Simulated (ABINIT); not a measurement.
System: cubic perovskite-type CsPbCl3, space group Pm-3m (No. 221), 5 atoms in the cell; cubic a = 5.605 Å. Starting point: LDA, PseudoDojo NC SR LDA v0.4.1 standard, no spin polarisation, no spin-orbit coupling, 2×2×2 k mesh, 653 eV cutoff, fixed occupations (ABINIT 10.8.3 (patched build)). Many-body step: COHSEX one shot with cutoff of the screening (Ha) 3, bands in the sums 144, wave-function cutoff in the screening (Ha) 16 and frequency treatment static.

In LDA the smallest gap over these k points is 1.66 eV, with direct gaps of 1.66 eV at R.

What does COHSEX one shot give?

Answer. Over the k points that were corrected, the smallest gap goes from 1.66 eV in LDA (direct at R) to 3.98 eV in COHSEX one shot (direct at R), a change of +2.32 eV (+140 %).

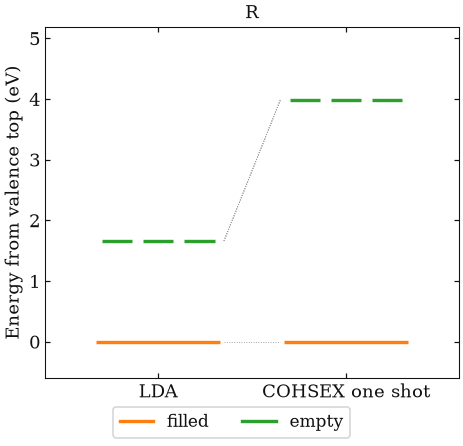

Levels at R in LDA and in COHSEX one shot, each set counted from its own valence top. Only the states that were corrected are drawn, so degenerate partners can be missing.

```
k point  LDA direct gap (eV)  COHSEX one shot direct gap (eV)
      R                 1.66                             3.98
```

The k mesh is coarse (spacing up to 0.56 Å⁻¹), so the values aren't converged. The k mesh is coarse for a many-body step. A filled d shell is in the valence without the s and p states of its shell, which makes GW gaps too small, often by several tenths of an eV. Spin-orbit coupling is left out, which matters for Pb. CsPbCl3 is cubic only at high temperature; at room temperature it is distorted. Bands, cutoffs and mesh are finite, so these values aren't at the basis limit.

Time and hardware: the ABINIT run behind this (5 atoms in its input) took 9.8 min of wall time on one thread of Intel Xeon at 2.7 GHz. The command was `abinit run.abi > log 2>&1`. The host was shared with other jobs, which can slow a run.
